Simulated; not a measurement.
# Calculations on Al2Cu

Part 1: Scan

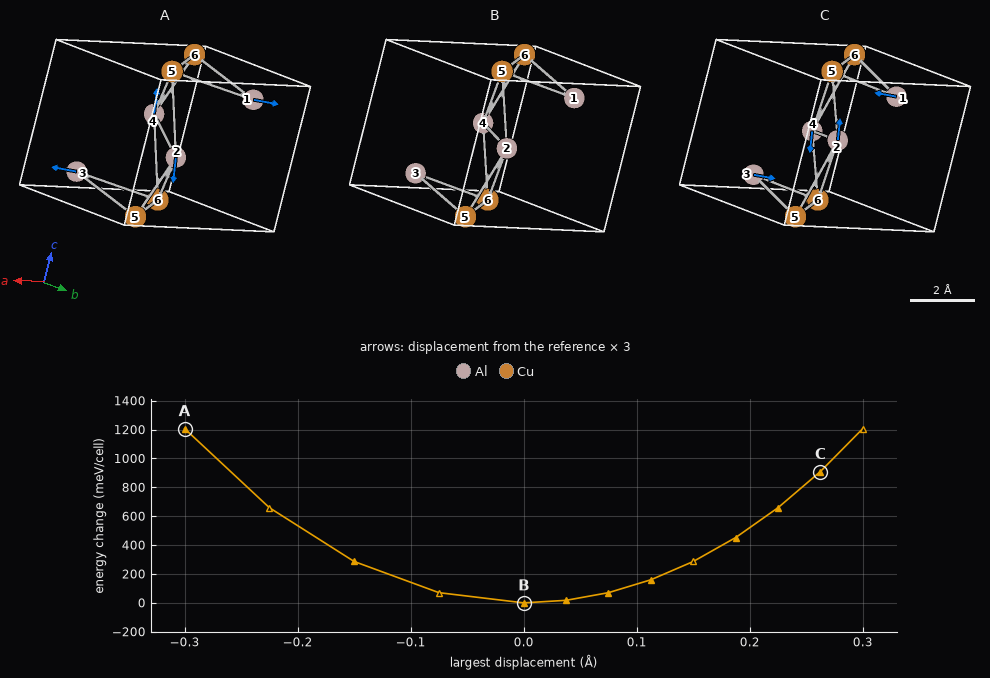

Energy scan for a crystal of Al₂Cu (I4/mcm), in which a normal mode at the zone centre is frozen in with the cell fixed, the amplitude being the largest displacement of an atom. The lettered frames are marked on the plot. Hollow markers are points alike by symmetry, not computed again. The picture is a ball-and-stick view of the cell of the calculation, seen from a free direction. Blue arrows: displacements from the reference.

The calculation used DFT PBEsol, scalar-relativistic, plane waves, PAW. (plane-wave cutoff 420 eV; k-point mesh 12 × 12 × 12; occupations gaussian; smearing width 0.15 eV; no spin polarisation). Energies (free energies at the smearing named) are counted from the relaxed crystal.

Q: Read off the main features of the energy profile.

A: The harmonic wavenumber of the mode is 251 cm⁻¹, a stable vibration. Of the computed points the lowest is at the amplitude 0.00 Å, 0 meV/cell. The well is symmetric. At the highest point the shortest interatomic distance is 2.31 Å, against 2.41 Å in the reference. The distortion takes the space group from I4/mcm to Ibam.

Part 2: Scan

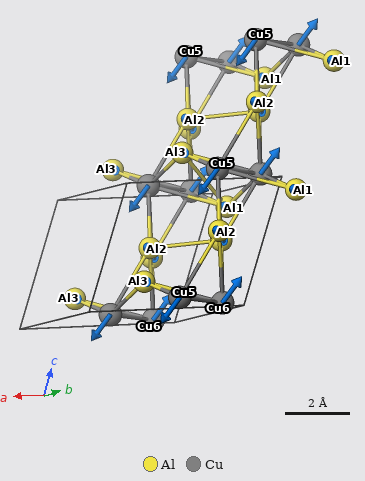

Energy scan for a crystal of Al₂Cu (I4/mcm), in which a normal mode at the zone centre (one arbitrary combination within a set of 2 degenerate modes) is frozen in with the cell fixed, the amplitude being the largest displacement of an atom. The picture shows the reference cell. The blue arrows give the direction of positive displacement. Style: ball-and-stick. Shown: the cell of the calculation, repeated 1 × 2 × 2 with one cell outlined, from a free direction.

Computed with DFT PBEsol, scalar-relativistic, plane waves, PAW. (plane-wave cutoff 420 eV; k-point mesh 12 × 12 × 12; occupations gaussian; smearing width 0.15 eV; no spin polarisation). Energies (free energies at the smearing named) are counted from the relaxed crystal.

The input:
```yaml
crystal:
  lattice:
    - [-2.9965506923, 2.9965506923, 2.4139243086]
    - [2.9965506923, -2.9965506923, 2.4139243086]
    - [2.9965506923, 2.9965506923, -2.4139243086]
  atoms:
    - { symbol: Al, position: [0.159319958, 0.659319958, 0.818639916] }
    - { symbol: Al, position: [0.659319958, 0.840680042, 0.5] }
    - { symbol: Al, position: [0.840680042, 0.340680042, 0.181360084] }
    - { symbol: Al, position: [0.340680042, 0.159319958, 0.5] }
    - { symbol: Cu, position: [0.75, 0.75, 0.0] }
    - { symbol: Cu, position: [0.25, 0.25, 0.0] }
basis:
  ecutwfc: 420
kpoints:
  mp_grid: { grid: [12, 12, 12] }
hamiltonian:
  xc: pbesol
scf:
  occupations: { method: gaussian, width: 0.15 }
output:
  forces: true
  stress: true
  eigenvalues: true
```

Launched with:
```bash
dft run input.yaml --threads 2 --pin off --max-ram 5120MiB --backend cpu --events-out ev --progress --plain --runs-dir out
```

Question: What energies does the calculation give (the amplitude: −0.120, −0.090, −0.060, −0.030, 0.000, 0.015, 0.030, 0.045, 0.060, 0.075, 0.090, 0.105, 0.120 Å)?

Answer:
| largest displacement (Å) | E − E(ref) (meV/cell) |
| --- | --- |
| −0.120 | 79.1 |
| −0.090 | 44.4 |
| −0.060 | 19.7 |
| −0.030 | 4.9 |
| 0.000 | 0.0 |
| 0.015 | 1.2 |
| 0.030 | 4.9 |
| 0.045 | 11.1 |
| 0.060 | 19.7 |
| 0.075 | 30.8 |
| 0.090 | 44.4 |
| 0.105 | 60.5 |
| 0.120 | 79.1 |

Points that are alike by symmetry were computed once.

The harmonic wavenumber of the mode is 146 cm⁻¹, a stable vibration. Of the computed points the lowest is at the amplitude 0.00 Å, 0.0 meV/cell. The end points stand at 79.1 meV/cell (−0.12 Å) and 79.1 meV/cell (0.12 Å). The well is symmetric.

The computed profile (hollow markers are points alike by symmetry):

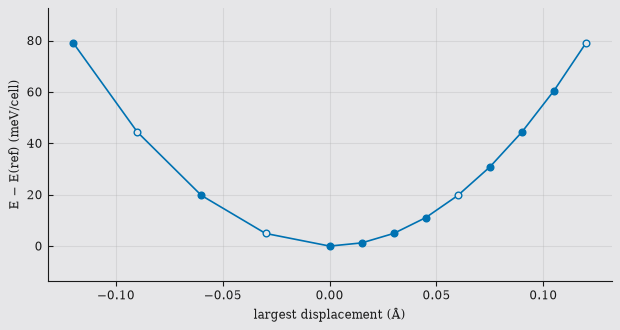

Part 3: One mode

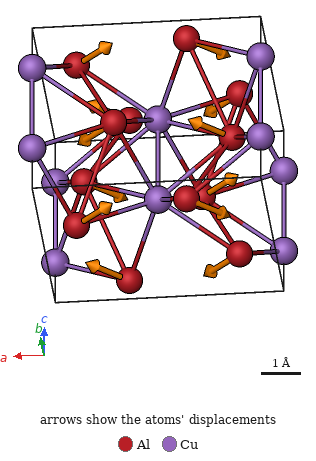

One vibrational mode of solid Al$_{2}$Cu at the zone centre. The orange arrows are the displacements of the atoms (eigenvector over the root of the mass), of arbitrary overall length and sign. A ball-and-stick model of the conventional cell (2 times the calculation's cell), seen from a free direction. Lengths and directions refer to the drawn axes.

These are results of DFT PBEsol, scalar-relativistic, plane waves, PAW, not measurements.

The input:
```yaml
crystal:
  lattice:
    - [-2.9965506923, 2.9965506923, 2.4139243086]
    - [2.9965506923, -2.9965506923, 2.4139243086]
    - [2.9965506923, 2.9965506923, -2.4139243086]
  atoms:
    - { symbol: Al, position: [0.159319958, 0.659319958, 0.818639916] }
    - { symbol: Al, position: [0.659319958, 0.840680042, 0.5] }
    - { symbol: Al, position: [0.840680042, 0.340680042, 0.181360084] }
    - { symbol: Al, position: [0.340680042, 0.159319958, 0.5] }
    - { symbol: Cu, position: [0.75, 0.75, 0.0] }
    - { symbol: Cu, position: [0.25, 0.25, 0.0] }
basis:
  ecutwfc: 420
kpoints:
  mp_grid: { grid: [12, 12, 12] }
hamiltonian:
  xc: pbesol
scf:
  occupations: { method: gaussian, width: 0.15 }
output:
  eigenvalues: true
phonons:
  method: fd
  supercell: [1, 1, 1]
  amplitude: 0.02
  eigenvectors: true
  dielectric: false
```

Launched with:
```bash
dft run input.yaml --threads 2 --pin off --max-ram 5120MiB --backend cpu --events-out ev --progress --plain --runs-dir out
```

Describe the mode and give its frequency.

Answer. This is the A₁g mode at 283 cm⁻¹, optical level 9 of 11, counted from below, Raman-active by symmetry. The Cu atoms stay at rest; atoms of one kind move against one another, with no net shift of their sublattice.

Wall times, where recorded: PBEsol single point (17 runs, 6 atoms), 15 to 58 s each; PBEsol phonon run, 5.2 min. They ran on 2 threads of Arm Neoverse V1. This isn't a like-for-like benchmark. The hosts were shared, and the program was a development build.
